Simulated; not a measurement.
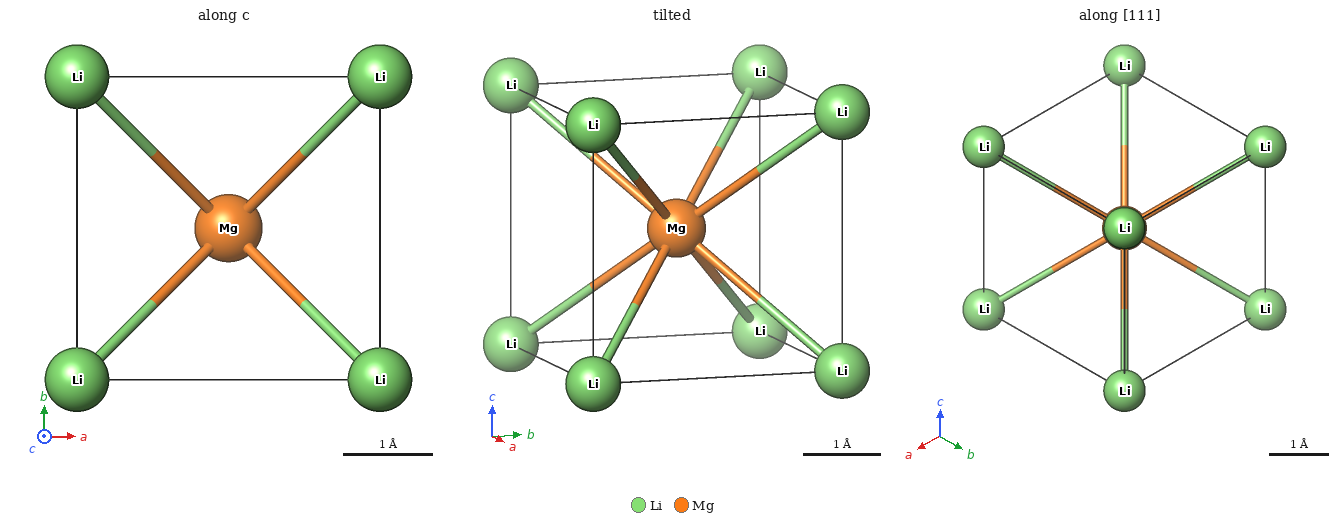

View along the c axis, slightly off an axis and along [111], drawn as a ball-and-stick model. The frame is the conventional unit cell; atoms at its boundary are shown with their periodic copies.

Edges and angles: a = 3.415 Å, b = 3.415 Å, c = 3.415 Å, α = 90.00°, β = 90.00°, γ = 90.00°.

**Work out the formula from the picture.**

LiMg. The cell holds 1 Li, 1 Mg, counting shared atoms by their share.

**Structure type?**

Caesium chloride (CsCl, B2) type.

**What is the topology of the bonding, in broad terms?**

The bonds build a three-dimensional framework.

Its origin is a structure listed in the Materials Project. Earlier steps of the study may have refined or changed the cell and positions. It was set up as input for a calculation with the program.

Run time: the PBE relaxation behind this (2 atoms in its input) lasted 0.07 s of wall time on one thread (processor not recorded). The program was a development build.
